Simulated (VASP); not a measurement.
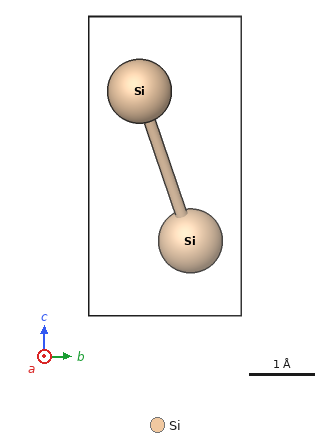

Fig. 1: The structure as given in the input (ball-and-stick view of the cell of the calculation, along the a axis). An atom can appear more than once, as a periodic image. Near neighbours in the periodic cell (some may lie outside the picture): Si has 12 Si at 2.74 to 2.81 Å.

## Geometry relaxation of Si

The run: geometry relaxation of Si (2 atoms in the cell). Method and program: Kohn-Sham DFT of a periodic cell, PBE, VASP PAW PBE potentials, recommended, no spin polarisation (VASP 6.6.1).

The structure derives from a Materials Project entry.

OSZICAR
```
N       E                     dE             d eps       ncg     rms          rms(c)
DAV:   1     0.701635439061E+01    0.70164E+01   -0.38331E+03  2960   0.937E+02
DAV:   2    -0.963675652208E+01   -0.16653E+02   -0.16122E+02  4304   0.811E+01
DAV:   3    -0.984945926020E+01   -0.21270E+00   -0.21156E+00  4080   0.110E+01
DAV:   4    -0.985013928580E+01   -0.68003E-03   -0.68022E-03  4216   0.633E-01
DAV:   5    -0.985014067707E+01   -0.13913E-05   -0.13923E-05  4000   0.193E-02    0.343E+00
DAV:   6    -0.982603250083E+01    0.24108E-01   -0.87559E-03  3416   0.574E-01    0.188E+00
DAV:   7    -0.981269804309E+01    0.13334E-01   -0.16287E-02  3728   0.775E-01    0.143E-01
DAV:   8    -0.981260967318E+01    0.88370E-04   -0.13155E-04  4256   0.999E-02    0.171E-02
DAV:   9    -0.981261051254E+01   -0.83936E-06   -0.20364E-06  3880   0.112E-02    0.234E-03
DAV:  10    -0.981260929360E+01    0.12189E-05   -0.84846E-08  3688   0.201E-03    0.153E-03
DAV:  11    -0.981260922654E+01    0.67062E-07   -0.41927E-09  1912   0.573E-04
   1 F= -.98126092E+01 E0= -.98126501E+01  d E =-.981261E+01
```

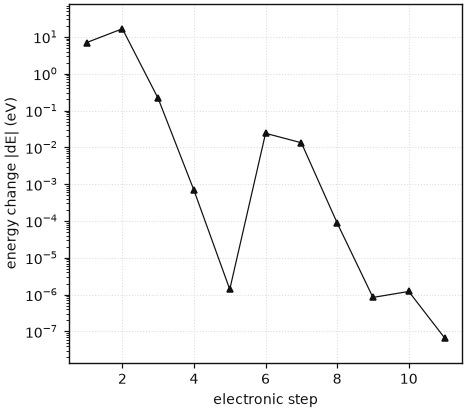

Fig. 2: Convergence of the self-consistent field: energy change |dE| against the electronic step. It takes 11 electronic steps. The density is held fixed in the first few steps, and dE rises again when its update begins.

Parts of OUTCAR
```
SYSTEM = Si
   EDIFF = 1E-7
   EDIFFG = -0.01
   ENCUT = 600
   GGA = PE
   IBRION = 2
   ISIF = 4
   ISMEAR = 1
   LASPH = .True.
   LREAL = .False.
   NELM = 80
   NSW = 40
   PREC = Accurate

 ion  position               nearest neighbor table
   1  0.333  0.667  0.250-   2 2.81   2 2.81   2 2.81   2 2.81   2 2.81   2 2.81
   2  0.667  0.333  0.750-   1 2.81   1 2.81   1 2.81   1 2.81   1 2.81   1 2.81

  LATTYP: Found a hexagonal cell.
 ALAT       =     2.7448964005
 C/A-ratio  =     1.6947960071

  Lattice vectors:

 A1 = (   2.7448964005,   0.0000000000,   0.0000000000)
 A2 = (  -1.3724482002,   2.3771500135,   0.0000000000)
 A3 = (   0.0000000000,   0.0000000000,   4.6520394594)

Analysis of symmetry for initial positions (statically):
=====================================================================
 Subroutine PRICEL returns:
 Original cell was already a primitive cell.

 Routine SETGRP: Setting up the symmetry group for a
 hexagonal supercell.

 Subroutine GETGRP returns: Found 24 space group operations
 (whereof 12 operations were pure point group operations)
 out of a pool of 24 trial point group operations.

The static configuration has the point symmetry D_3d.
 The point group associated with its full space group is D_6h.

Analysis of symmetry for dynamics (positions and initial velocities):
=====================================================================
 Subroutine PRICEL returns:
 Original cell was already a primitive cell.

 Routine SETGRP: Setting up the symmetry group for a
 hexagonal supercell.

 Subroutine GETGRP returns: Found 24 space group operations
 (whereof 12 operations were pure point group operations)
 out of a pool of 24 trial point group operations.

The dynamic configuration has the point symmetry D_3d.
 The point group associated with its full space group is D_6h.

 Subroutine INISYM returns: Found 24 space group operations
 (whereof 12 operations are pure point group operations),
 and found     1 'primitive' translations

----------------------------------------------------------------------------------------

                                     Primitive cell

  volume of cell :      30.3547

  direct lattice vectors                    reciprocal lattice vectors
     2.744896401  0.000000000  0.000000000     0.364312475  0.210335905  0.000000000
    -1.372448200  2.377150014  0.000000000     0.000000000  0.420671810  0.000000000
     0.000000000  0.000000000  4.652039459     0.000000000  0.000000000  0.214959484

  length of vectors
     2.744896401  2.744896400  4.652039459     0.420671810  0.420671810  0.214959484

  position of ions in fractional coordinates (direct lattice)
     0.333333330  0.666666670  0.250000000
     0.666666670  0.333333330  0.750000000

  ion indices of the primitive-cell ions
   primitive index   ion index
                 1           1
                 2           2

----------------------------------------------------------------------------------------

 KPOINTS: k-points

Automatic generation of k-mesh.
 Grid dimensions read from file:
 generate k-points for:   18   18    8

 Generating k-lattice:

  Cartesian coordinates                     Fractional coordinates (reciprocal lattice)
     0.020239582  0.011685328  0.000000000     0.055555556  0.000000000  0.000000000
     0.000000000  0.023370656  0.000000000     0.000000000  0.055555556  0.000000000
     0.000000000  0.000000000  0.026869935     0.000000000  0.000000000  0.125000000

  Length of vectors
     0.023370656  0.023370656  0.026869935

  Shift w.r.t. Gamma in fractional coordinates (k-lattice)
     0.000000000  0.000000000  0.000000000

 Subroutine IBZKPT returns following result:
 ===========================================

 Found    185 irreducible k-points:

 Following reciprocal coordinates:
            Coordinates               Weight
  0.000000  0.000000  0.000000      1.000000
  0.055556 -0.000000  0.000000      6.000000
  0.111111 -0.000000  0.000000      6.000000
  0.166667  0.000000  0.000000      6.000000
  0.222222  0.000000  0.000000      6.000000
  0.277778  0.000000  0.000000      6.000000
  0.333333 -0.000000  0.000000      6.000000
  0.388889 -0.000000  0.000000      6.000000
  0.444444  0.000000  0.000000      6.000000
  0.500000 -0.000000  0.000000      3.000000
  0.055556  0.055556  0.000000      6.000000
  0.111111  0.055556  0.000000     12.000000
  0.166667  0.055556  0.000000     12.000000
  0.222222  0.055556  0.000000     12.000000
  0.277778  0.055556  0.000000     12.000000
  0.333333  0.055556  0.000000     12.000000
  0.388889  0.055556  0.000000     12.000000
  0.444444  0.055556  0.000000     12.000000
  0.111111  0.111111  0.000000      6.000000
  0.166667  0.111111  0.000000     12.000000
  0.222222  0.111111  0.000000     12.000000
  0.277778  0.111111  0.000000     12.000000
  0.333333  0.111111  0.000000     12.000000
  0.388889  0.111111  0.000000     12.000000
 [... further k-points ...]
   k-points           NKPTS =    185   k-points in BZ     NKDIM =    185   number of bands    NBANDS=      8
   number of dos      NEDOS =    301   number of ions     NIONS =      2
   total plane-waves  NPLWV =  23040
   dimension x,y,z NGX =    24 NGY =   24 NGZ =   40
   dimension x,y,z NGXF=    48 NGYF=   48 NGZF=   80
   ions per type =               2
   NGX,Y,Z   is equivalent  to a cutoff of  14.54, 14.54, 14.29 a.u.
   NGXF,Y,Z  is equivalent  to a cutoff of  29.07, 29.07, 28.59 a.u.
 SYSTEM =  Si
   PREC   = accura    normal or accurate (medium, high low for compatibility)
   ISTART =      0    job   : 0-new  1-cont  2-samecut
   ICHARG =      2    charge: 1-file 2-atom 10-const
   ISPIN  =      1    spin polarized calculation?
   LNONCOLLINEAR =      F non collinear calculations
   LSORBIT =      F    spin-orbit coupling
   LASPH  =      T    aspherical Exc in radial PAW
   ENCUT  =  600.0 eV  44.10 Ry    6.64 a.u.   5.48  5.48  9.29*2*pi/ulx,y,z
   NELM   =     80;   NELMIN=  2; NELMDL= -5     # of ELM steps
   EDIFF  = 0.1E-06   stopping-criterion for ELM
   LREAL  =      F    real-space projection
   EDIFFG = -.1E-01   stopping-criterion for IOM
   NSW    =     40    number of steps for IOM
   IBRION =      2    ionic relax: 0-MD 1-quasi-New 2-CG
   NFREE  =      1    steps in history (QN), initial steepest desc. (CG)
   ISIF   =      4    stress and relaxation
   ISYM   =      2    0-nonsym 1-usesym 2-fastsym
   POTIM  = 0.5000    time-step for ionic-motion
   TEBEG  =    0.0;   TEEND  =   0.0 temperature during run
   PSTRESS=    0.0 pullay stress
   NELECT =       8.0000    total number of electrons
   NUPDOWN=      -1.0000    fix difference up-down
   EMIN   =  10.00;   EMAX   =-10.00  energy-range for DOS
   EFERMI =   0.00;   METHOD = LEGACY
   ISMEAR =     1;   SIGMA  =   0.10  broadening in eV -4-tet -1-fermi 0-gaus
   EFERMI_NEDOS =   21; number of points for ismear=-14 and -15
   IALGO  =     38    algorithm
   IMIX   =      4    mixing-type and parameters
     AMIX     =   0.40;   BMIX     =  1.00
     AMIX_MAG =   1.60;   BMIX_MAG =  1.00
  volume/ion in A,a.u.               =      15.18       102.42
  Fermi-wavevector in a.u.,A,eV,Ry     =   1.049614  1.983482 14.989389  1.101689
  Thomas-Fermi vector in A             =   2.184584
   LORBIT       =      0    0 simple, 1 ext, 2 COOP (PROOUT), +10 PAW based schemes
   GGA     = PE    functional components
   LHFCALC =     F    Hartree Fock is set to
   AEXX    =    0.0000 exact exchange contribution
   IVDW    =     0    specifies the selected vdW correction
   LEPSILON=     F    determine dielectric tensor
   LRPA    =     F    only Hartree local field effects (RPA)
 conjugate gradient relaxation of ions
 non-spin polarized calculation
 Methfessel and Paxton  Order N= 1 SIGMA  =   0.10
  energy-cutoff  :      600.00
  volume of cell :       30.35
 maximum number of plane-waves:      1051
 NGX is ok and might be reduce to    24
   NGX = 11   NGY = 11   NGZ = 19

 number of electron       8.0000000 magnetization

 Free energy of the ion-electron system (eV)
  ---------------------------------------------------
  ext. energy  EPLUGINS =         0.00000000
  ---------------------------------------------------
  free energy    TOTEN  =        -9.81260923 eV

  energy without entropy =       -9.81273172  energy(sigma->0) =       -9.81265006

 E-fermi :   9.5565     XC(G=0): -11.0022     alpha+bet :-15.8028

 val. band max:        9.5269542406   @ k =   0.3333   0.3333   0.0000
 cond. band min:       9.5626284465   @ k =   0.2222   0.0556   0.0000
 fundamental gap:      0.0356742059
 Fermi energy:         9.5565362238

 k-point     1 :       0.0000    0.0000    0.0000
  band No.  band energies     occupation
      1      -4.4732      2.00000
      2       1.5609      2.00000
      3       2.7599      2.00000
      4      17.9030      0.00000
      5      17.9030      0.00000
      6      19.3168      0.00000
      7      19.3168      0.00000
      8      19.3688      0.00000

 k-point     2 :       0.0556   -0.0000    0.0000
  band No.  band energies     occupation
      1      -4.3939      2.00000
      2       1.6393      2.00000
      3       2.8350      2.00000
      4      16.7231      0.00000
      5      17.2930      0.00000
      6      18.9790      0.00000
      7      19.3419      0.00000
      8      19.8975      0.00000

 k-point     3 :       0.1111   -0.0000    0.0000
  band No.  band energies     occupation
      1      -4.1562      2.00000
      2       1.8742      2.00000
      3       3.0602      2.00000
      4      14.6998      0.00000
      5      16.3670      0.00000
      6      18.2483      0.00000
      7      19.1637      0.00000
      8      19.9635      0.00000

 k-point     4 :       0.1667    0.0000    0.0000
  band No.  band energies     occupation
      1      -3.7606      2.00000
      2       2.2647      2.00000
      3       3.4349      2.00000
      4      12.5829      0.00000
      5      15.5054      0.00000
      6      17.2880      0.00000
      7      18.2648      0.00000
      8      18.4588      0.00000

 k-point     5 :       0.2222    0.0000    0.0000
  band No.  band energies     occupation
      1      -3.2082      2.00000
      2       2.8092      2.00000
      3       3.9582      2.00000
      4      10.5133     -0.00000
      5      14.7598      0.00000
      6      15.7970      0.00000
      7      17.0299      0.00000
      8      17.1481      0.00000

 [... the levels of 18 k-points are left out ...]

 k-point    24 :       0.3889    0.1111    0.0000
  band No.  band energies     occupation
      1       0.7474      2.00000
      2       3.6005      2.00000
      3       6.6994      2.00000
      4       7.6210      2.00000
      5       9.3730      2.02624
      6      10.3209     -0.00000
      7      10.7203     -0.00000
      8      15.5956      0.00000

 [... further k-points ...]

------------------------ aborting loop because EDIFF is reached ----------------------------------------

  FORCE on cell =-STRESS in cart. coord.  units (eV):
  Direction    XX          YY          ZZ          XY          YZ          ZX
  --------------------------------------------------------------------------------------
  -------------------------------------------------------------------------------------
  Total       -0.8529910     -0.8529910     -0.8252497     -0.0000000      0.0000000      0.0000000
  in kB      -45.0224455    -45.0224455    -43.5582119     -0.0000000      0.0000000      0.0000000
  external PRESSURE =     -44.5343676 kB  Pullay stress =       0.0000000 kB

 VOLUME and BASIS-vectors are now :
 -----------------------------------------------------------------------------
  energy-cutoff  :      600.00
  volume of cell :       30.35
      direct lattice vectors                 reciprocal lattice vectors
     2.744896401  0.000000000  0.000000000     0.364312475  0.210335905  0.000000000
    -1.372448200  2.377150014  0.000000000     0.000000000  0.420671810  0.000000000
     0.000000000  0.000000000  4.652039459     0.000000000  0.000000000  0.214959484

 POSITION                                       TOTAL-FORCE (eV/Angst)
 -----------------------------------------------------------------------------------
     -0.00000      1.58477      1.16301        -0.000000      0.000000      0.000000
      1.37245      0.79238      3.48903         0.000000     -0.000000      0.000000
 -----------------------------------------------------------------------------------
    total drift:                               -0.000000      0.000000      0.000000

  FREE ENERGIE OF THE ION-ELECTRON SYSTEM (eV)
  ---------------------------------------------------
  free  energy   TOTEN  =        -9.8126092265 eV

  energy  without entropy=       -9.8127317220  energy(sigma->0) =       -9.81265006

 reached required accuracy - stopping structural energy minimisation
```

CONTCAR
```
Si
   1.00000000000000
     2.7448964005000001    0.0000000000000000    0.0000000000000000
    -1.3724482002000000    2.3771500135000001    0.0000000000000000
     0.0000000000000000    0.0000000000000000    4.6520394594000001
  Si
     2
Direct
     0.3333333300000021    0.6666666699999979    0.2500000000000000
     0.6666666699999979    0.3333333300000021    0.7500000000000000

  0.00000000E+00  0.00000000E+00  0.00000000E+00
  0.00000000E+00  0.00000000E+00  0.00000000E+00
```

This output came from the following input.

INCAR
```
SYSTEM = Si
ALGO = Normal ; EDIFF = 1E-7
EDIFFG = -0.01 ; ENCUT = 600
GGA = PE ; IBRION = 2
ISIF = 4 ; ISMEAR = 1
LASPH = .True. ; LCHARG = .False.
LREAL = .False. ; LWAVE = .False.
NELM = 80 ; NSW = 40
PREC = Accurate ; SIGMA = 0.1
```

KPOINTS
```
k-points
0
Gamma
  18 18 8
  0 0 0
```

POSCAR
```
Si                                      
1.0
    2.7448964005      0.0000000000      0.0000000000
   -1.3724482002      2.3771500135      0.0000000000
    0.0000000000      0.0000000000      4.6520394594
  Si            
     2
Direct
     0.3333333300000021    0.6666666699999979    0.2500000000000000
     0.6666666699999979    0.3333333300000021    0.7500000000000000
```

Launch command:
```bash
cat potpaw_PBE.64/Si/POTCAR > POTCAR
mpirun -np 1 vasp_std > vasp.out
```

Key numbers

| quantity | value |
| --- | --- |
| outcome | converged |
| space group (tolerance 0.01 Å) | P6₃/mmc (194) |
| electrons treated | 8 |
| free energy | −9.8126 eV |
| gap on the k-point mesh | none (metallic) |
| pressure | −4.45 GPa |
| final volume | 30.35 Å³ |
| largest force (length of the vector) | under 0.001 eV/Å |
| hardware | 1 thread of Intel Xeon @ 2.50GHz (Skylake/Cascade Lake), 64 GiB of memory available, shared host |
| wall time | 30 s |
| peak memory | 0.18 GiB |
